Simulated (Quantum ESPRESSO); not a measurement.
**Relaxation of cell and atoms of Bi₂Te₂Se (part 2 of 2)**

Continued. System: Bi₂Te₂Se (5 atoms in the cell). Method: Kohn-Sham DFT of a periodic cell, PBEsol with D3, PseudoDojo 0.4.1 SR PBEsol standard (Quantum ESPRESSO 7.5); cutoff 1170.09 eV, 3×3×3 k-mesh, fermi-dirac of 0.05 eV. The structure derives from a Materials Project entry. The run did not end well.

Geometry of the input (Å; fractional positions):
```
2.1610  1.2476  10.5856
-2.1610  1.2476  10.5856
0.0000  -2.4953  10.5856
Bi 0.3917  0.3917  0.3917
Bi 0.6083  0.6083  0.6083
Te 0.7804  0.7804  0.7804
Te 0.2196  0.2196  0.2196
Se 0.0000  0.0000  0.0000
```

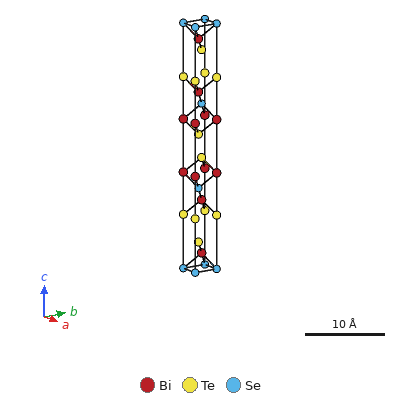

*The structure (ball-and-stick view of the cell 3 times as large as that of the calculation, set on its symmetry axes, seen slightly off an axis). An atom can appear more than once, as a periodic image.*

### Log, continued
```
   -39.0937 -39.0815 -39.0815 -39.0415 -39.0415 -28.0971 -28.0971 -28.0961
   -28.0961 -28.0960 -28.0958 -28.0916 -28.0916 -28.0914 -28.0914 -14.6409
   -14.6409 -14.6390 -14.6384 -14.6384 -14.6374 -14.6318 -14.6318 -14.6275
   -14.6275  -5.4529  -4.3492  -3.3380  -0.8558   0.0916   5.9030   6.3583
     6.3583   6.8288   7.1421   7.1421   7.4081   7.4081   7.6750   8.8131
     9.5787   9.5787  10.1873  10.5228  10.5228  13.9495  14.2098  14.5301
    14.5301  14.9369  15.4709

          k = 0.0000 0.7540 0.0444 ( 15561 PWs)   bands (ev):

   -39.0937 -39.0815 -39.0815 -39.0415 -39.0414 -28.0973 -28.0971 -28.0967
   -28.0961 -28.0954 -28.0953 -28.0915 -28.0913 -28.0906 -28.0905 -14.6518
   -14.6471 -14.6385 -14.6374 -14.6330 -14.6328 -14.6301 -14.6262 -14.6241
   -14.6226  -4.6735  -3.5114  -2.9866  -1.3368  -1.0492   3.8157   4.7011
     5.2637   5.3720   5.9831   6.2159   7.0886   7.2814   7.6116   9.2324
    10.1554  10.1584  11.1050  11.6205  12.3205  12.4328  13.7761  15.2027
    15.7837  16.0429  16.5237

     the Fermi energy is     8.2776 ev

!    total energy              =    -988.81803641 Ry
     estimated scf accuracy    <          4.8E-10 Ry
     smearing contrib. (-TS)   =      -0.00004593 Ry
     internal energy E=F+TS    =    -988.81799048 Ry

     The total energy is F=E-TS. E is the sum of the following terms:
     one-electron contribution =    -508.10846512 Ry
     hartree contribution      =     283.05984051 Ry
     xc contribution           =    -231.23273766 Ry
     ewald contribution        =    -532.46426503 Ry
     DFT-D3 Dispersion         =      -0.07236317 Ry

     convergence has been achieved in  10 iterations

     Forces acting on atoms (cartesian axes, Ry/au):

     atom    1 type  1   force =     0.00000000   -0.00000000    0.00396711
     atom    2 type  1   force =    -0.00000000    0.00000000   -0.00396711
     atom    3 type  2   force =    -0.00000000   -0.00000000   -0.00792715
     atom    4 type  2   force =     0.00000000    0.00000000    0.00792715
     atom    5 type  3   force =    -0.00000000    0.00000000    0.00000000

     Total force =     0.012536     Total SCF correction =     0.000203

     Computing stress (Cartesian axis) and pressure

          total   stress  (Ry/bohr**3)                   (kbar)     P=      -20.33
  -0.00011007  -0.00000000  -0.00000000          -16.19       -0.00       -0.00
   0.00000000  -0.00011007   0.00000000            0.00      -16.19        0.00
  -0.00000000   0.00000000  -0.00019453           -0.00        0.00      -28.62

     BFGS Geometry Optimization
     Energy error            =      2.0E-03 Ry
     Gradient error          =      7.9E-03 Ry/Bohr
     Cell gradient error     =      2.9E+01 kbar

     number of scf cycles    =   1
     number of bfgs steps    =   0

     enthalpy           new  =    -988.8180364088 Ry

     new trust radius        =       0.0330639861 bohr
     new conv_thr            =       0.0000000010 Ry

     new unit-cell volume =   1143.63624 a.u.^3 (   169.46941 Ang^3 )
     density =      7.36973 g/cm^3

CELL_PARAMETERS (alat=  8.00000000)
   0.509050289   0.293900321   2.488318382
  -0.509050289   0.293900321   2.488318382
  -0.000000000  -0.587800643   2.488318382

ATOMIC_POSITIONS (crystal)
Bi               0.3917873458        0.3917873458        0.3917873458
Bi               0.6082126542        0.6082126542        0.6082126542
Te               0.7802727762        0.7802727762        0.7802727762
Te               0.2197272238        0.2197272238        0.2197272238
Se              -0.0000000000        0.0000000000       -0.0000000000

     NEW-OLD atomic charge density approx. for the potential
     New effective cutoffs (rho, wfc):  346.79   86.78

     Self-consistent Calculation

[... 55 further cycles ...]
     iteration #  4     ecut=    86.00 Ry     beta= 0.50
     Davidson diagonalization with overlap
     ethr =  3.77E-08,  avg # of iterations =  1.3

     total energy              =    -988.82464642 Ry
     estimated scf accuracy    <       0.00000124 Ry

     iteration #  5     ecut=    86.00 Ry     beta= 0.50
     Davidson diagonalization with overlap
     ethr =  1.59E-09,  avg # of iterations =  2.0

     total energy              =    -988.82464660 Ry
     estimated scf accuracy    <       0.00000011 Ry

     iteration #  6     ecut=    86.00 Ry     beta= 0.50
     Davidson diagonalization with overlap
     ethr =  1.38E-10,  avg # of iterations =  2.0

     total energy              =    -988.82464662 Ry
     estimated scf accuracy    <          8.4E-09 Ry

     iteration #  7     ecut=    86.00 Ry     beta= 0.50
     Davidson diagonalization with overlap
     ethr =  1.08E-11,  avg # of iterations =  2.3

     total energy              =    -988.82464662 Ry
     estimated scf accuracy    <          6.6E-10 Ry

     iteration #  8     ecut=    86.00 Ry     beta= 0.50
     Davidson diagonalization with overlap
     ethr =  8.47E-13,  avg # of iterations =  2.7

     End of self-consistent calculation

          k = 0.0000 0.0000 0.0000 ( 15509 PWs)   bands (ev):

   -38.2563 -38.2519 -38.2519 -38.2317 -38.2317 -27.1476 -27.1476 -27.1460
   -27.1460 -27.1450 -27.1450 -27.1385 -27.1385 -27.1379 -27.1379 -13.6441
   -13.6441 -13.6393 -13.6393 -13.6321 -13.6306 -13.6294 -13.6294 -13.6210
   -13.6210  -4.9015  -3.4187  -2.5991   0.5237   0.8966   6.9821   6.9821
     7.0849   7.4474   7.9248   7.9248   8.4206   8.4206   9.2231   9.3202
    10.2767  10.2767  11.2886  11.8144  11.8144  15.1291  15.2577  15.5064
    15.5064  15.9284  16.3520

          k =-0.0000-0.3789 0.0472 ( 15575 PWs)   bands (ev):

   -38.2562 -38.2519 -38.2519 -38.2317 -38.2316 -27.1478 -27.1477 -27.1464
   -27.1451 -27.1449 -27.1448 -27.1383 -27.1379 -27.1372 -27.1370 -13.6578
   -13.6489 -13.6388 -13.6358 -13.6321 -13.6284 -13.6229 -13.6220 -13.6184
   -13.6172  -4.0651  -2.5984  -2.1420  -0.4951   0.0305   4.4433   5.8170
     5.8637   5.9861   6.8570   7.0099   8.0389   8.2810   8.6599  10.2561
    11.1156  11.6267  12.1851  12.7845  13.1436  13.6312  15.1218  16.0430
    17.1173  17.1361  17.6461

          k =-0.3281-0.1895 0.0944 ( 15567 PWs)   bands (ev):

   -38.2562 -38.2519 -38.2519 -38.2317 -38.2316 -27.1478 -27.1477 -27.1464
   -27.1451 -27.1449 -27.1448 -27.1383 -27.1379 -27.1372 -27.1370 -13.6578
   -13.6489 -13.6388 -13.6358 -13.6321 -13.6284 -13.6229 -13.6220 -13.6184
   -13.6172  -4.0634  -2.5902  -2.1753  -0.3219  -0.1215   4.3330   5.7196
     5.8248   6.4668   7.1447   7.2433   7.6061   7.9680   8.0534  10.9129
    11.5406  11.9386  12.3211  12.4487  12.8816  13.1469  15.3269  16.3977
    16.5354  16.9551  17.2213

          k =-0.3281 0.5684-0.0000 ( 15576 PWs)   bands (ev):

   -38.2562 -38.2519 -38.2519 -38.2316 -38.2316 -27.1481 -27.1470 -27.1470
   -27.1451 -27.1446 -27.1446 -27.1376 -27.1373 -27.1373 -27.1371 -13.6527
   -13.6478 -13.6478 -13.6357 -13.6266 -13.6266 -13.6257 -13.6210 -13.6172
   -13.6171  -3.3527  -1.6665  -1.6584  -1.2634  -1.2632   4.4395   4.7043
     4.8168   5.6276   6.5333   6.5456   7.5971   8.1615   8.6765  10.8457
    11.8018  11.9707  13.0089  13.1765  13.6405  15.1627  15.5305  15.7596
    16.0309  16.3706  17.5024

          k = 0.0000-0.0000 0.1415 ( 15404 PWs)   bands (ev):

   -38.2563 -38.2519 -38.2519 -38.2317 -38.2317 -27.1476 -27.1476 -27.1460
   -27.1460 -27.1450 -27.1450 -27.1385 -27.1385 -27.1379 -27.1379 -13.6441
   -13.6441 -13.6393 -13.6393 -13.6320 -13.6307 -13.6294 -13.6294 -13.6210
   -13.6210  -4.8873  -3.5386  -2.4054   0.0770   1.2918   6.8379   6.9807
     6.9807   7.7680   8.0045   8.0045   8.2909   8.2909   8.6981   9.8436
    10.4747  10.4747  11.1951  11.6063  11.6063  14.8913  15.2862  15.2862
    15.4050  16.1023  16.7827

          k = 0.0000 0.7578 0.0472 ( 15561 PWs)   bands (ev):

   -38.2562 -38.2519 -38.2519 -38.2317 -38.2316 -27.1478 -27.1477 -27.1464
   -27.1451 -27.1449 -27.1448 -27.1383 -27.1379 -27.1372 -27.1370 -13.6578
   -13.6489 -13.6388 -13.6358 -13.6321 -13.6284 -13.6229 -13.6220 -13.6184
   -13.6172  -4.0569  -2.6770  -2.0610  -0.4231  -0.0596   4.5028   5.4959
     5.8518   6.2301   6.8107   7.0598   8.2146   8.2234   8.7249  10.2912
    11.1032  11.2235  12.2077  12.8873  13.2661  13.7520  14.7592  16.1737
    16.8600  17.3219  17.4931

     the Fermi energy is     9.2717 ev

!    total energy              =    -988.82464662 Ry
     estimated scf accuracy    <          5.5E-11 Ry
     smearing contrib. (-TS)   =      -0.00032077 Ry
     internal energy E=F+TS    =    -988.82432584 Ry

     The total energy is F=E-TS. E is the sum of the following terms:
     one-electron contribution =    -472.65742441 Ry
     hartree contribution      =     268.05273197 Ry
     xc contribution           =    -231.37988605 Ry
     ewald contribution        =    -552.76387425 Ry
     DFT-D3 Dispersion         =      -0.07587310 Ry

     convergence has been achieved in   8 iterations

     Forces acting on atoms (cartesian axes, Ry/au):

     atom    1 type  1   force =    -0.00000000   -0.00000000    0.01092759
     atom    2 type  1   force =     0.00000000    0.00000000   -0.01092759
     atom    3 type  2   force =    -0.00000000   -0.00000000    0.00559947
     atom    4 type  2   force =     0.00000000    0.00000000   -0.00559947
     atom    5 type  3   force =     0.00000000    0.00000000    0.00000000

     Total force =     0.017365     Total SCF correction =     0.000055

     Computing stress (Cartesian axis) and pressure

          total   stress  (Ry/bohr**3)                   (kbar)     P=        4.12
   0.00004102  -0.00000000  -0.00000000            6.03       -0.00       -0.00
  -0.00000000   0.00004102  -0.00000000           -0.00        6.03       -0.00
  -0.00000000  -0.00000000   0.00000197           -0.00       -0.00        0.29

     Energy error            =      9.4E-04 Ry
     Gradient error          =      1.1E-02 Ry/Bohr
     Cell gradient error     =      6.0E+00 kbar

     number of scf cycles    =   9
     number of bfgs steps    =   8

     enthalpy           old  =    -988.8237114659 Ry
     enthalpy           new  =    -988.8246466159 Ry

     CASE: enthalpy          _new < enthalpy          _old

     new trust radius        =       0.1452288306 bohr
     new conv_thr            =       0.0000000003 Ry

     new unit-cell volume =   1062.78152 a.u.^3 (   157.48797 Ang^3 )
     density =      7.93041 g/cm^3

CELL_PARAMETERS (alat=  8.00000000)
   0.510107137   0.294510493   2.302823268
  -0.510107137   0.294510493   2.302823268
  -0.000000000  -0.589020986   2.302823268

ATOMIC_POSITIONS (crystal)
Bi               0.3916534481        0.3916534481        0.3916534481
Bi               0.6083465519        0.6083465519        0.6083465519
Te               0.7840257828        0.7840257828        0.7840257828
Te               0.2159742172        0.2159742172        0.2159742172
Se               0.0000000000        0.0000000000       -0.0000000000

     NEW-OLD atomic charge density approx. for the potential
     New effective cutoffs (rho, wfc):  404.91  101.20

     Self-consistent Calculation

     iteration #  1     ecut=    86.00 Ry     beta= 0.50
     Davidson diagonalization with overlap
     ethr =  1.00E-06,  avg # of iterations =  8.8

     total energy              =    -988.82580100 Ry
     estimated scf accuracy    <       0.00016061 Ry

     iteration #  2     ecut=    86.00 Ry     beta= 0.50
     Davidson diagonalization with overlap
     ethr =  2.06E-07,  avg # of iterations =  2.0

     total energy              =    -988.82578739 Ry
     estimated scf accuracy    <       0.00017190 Ry

     iteration #  3     ecut=    86.00 Ry     beta= 0.50
     Davidson diagonalization with overlap
     ethr =  2.06E-07,  avg # of iterations =  2.0

     total energy              =    -988.82581309 Ry
     estimated scf accuracy    <       0.00022655 Ry

     iteration #  4     ecut=    86.00 Ry     beta= 0.50
     Davidson diagonalization with overlap
     ethr =  2.06E-07,  avg # of iterations =  1.2

     total energy              =    -988.82583596 Ry
     estimated scf accuracy    <       0.00000303 Ry

     iteration #  5     ecut=    86.00 Ry     beta= 0.50
     Davidson diagonalization with overlap
```

### Outcome

| quantity | value |
| --- | --- |
| outcome | stopped at the time limit |
| space group (tolerance 0.01 Å) | R-3m (166) |
| hardware | 2 threads of Arm Neoverse V2, 24 GiB of memory available, shared host |
| wall time | 29 min |
| peak memory | 0.1 GiB |

### Diagnosis

The run was cut off by its time limit, so the output is incomplete. Points of doubt noted for this run: coarse mesh.
